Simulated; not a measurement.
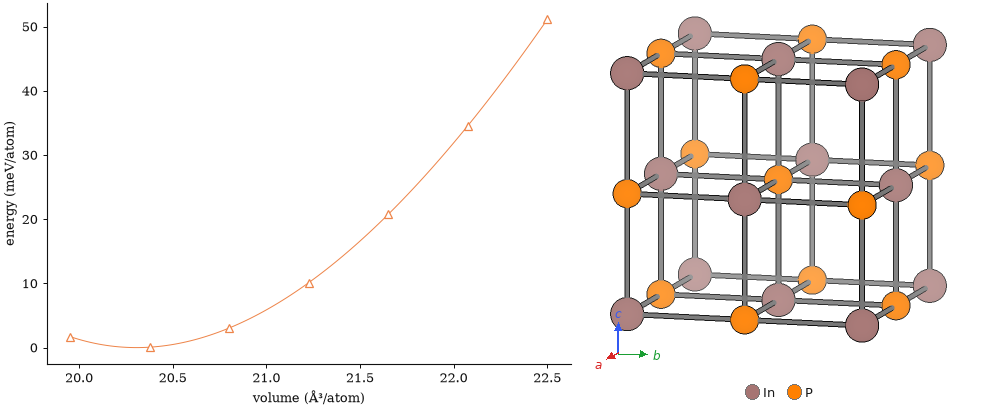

The picture above shows the energy against volume for InP, space group Fm-3m (No. 225). The conventional cell is drawn beside the plot.

Starting cell:
```cif
data_structure
_symmetry_space_group_name_H-M 'P 1'
_symmetry_Int_Tables_number 1
_cell_length_a 3.9157
_cell_length_b 3.9157
_cell_length_c 3.9157
_cell_angle_alpha 60.000
_cell_angle_beta 60.000
_cell_angle_gamma 60.000
_cell_volume 42.45
loop_
_atom_site_label
_atom_site_type_symbol
_atom_site_fract_x
_atom_site_fract_y
_atom_site_fract_z
_atom_site_occupancy
In1 In 0.00000 0.00000 0.00000 1
P1 P 0.50000 0.50000 0.50000 1
```

Calculation: plane-wave DFT, no spin polarisation; energies at scaled volumes of the given cell, shape and fractions fixed, counted from the fit's minimum, third-order Birch-Murnaghan fit. Level: PBEsol.

```csv
setting,value
k mesh,8×8×8
occupations,Fermi–Dirac
smearing width,0.05 eV
potentials,built-in PAW
wave cutoff,420 eV
density cutoff,1680 eV
```

This calculation gives: equilibrium volume 20.31 Å³/atom and bulk modulus 85.2 GPa.

Now the level changes from PBEsol to r2SCAN. The second calculation uses wave cutoff 500.0 eV. How do these quantities change?

The equilibrium volume rises from 20.31 to 20.70 Å³/atom (+1.9 %) and the bulk modulus hardly changes (85.2 and 85.4 GPa).

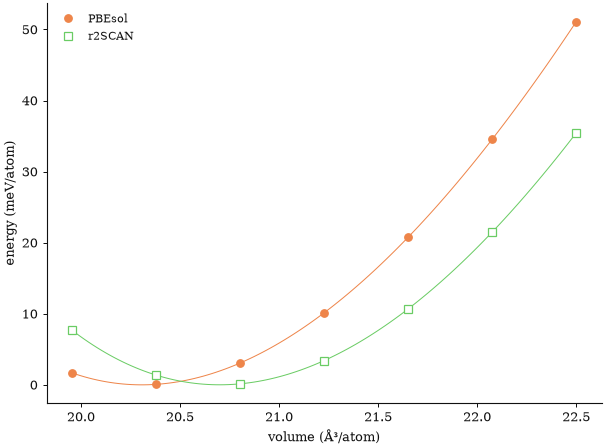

The two results together.

V0 and the bulk modulus come from third-order Birch–Murnaghan fits.

Wall times with 2 atoms in the input: PBEsol single point (7 runs), 1.3 to 1.7 s each; r2SCAN single point (7 runs), 2.9 to 3.5 s each; PBEsol equation of state, 10 s; r2SCAN equation of state, 22 s. They ran on 2 threads of Arm Neoverse N1. Each time covers all that its run computed. The hosts were shared, and the program was a development build.
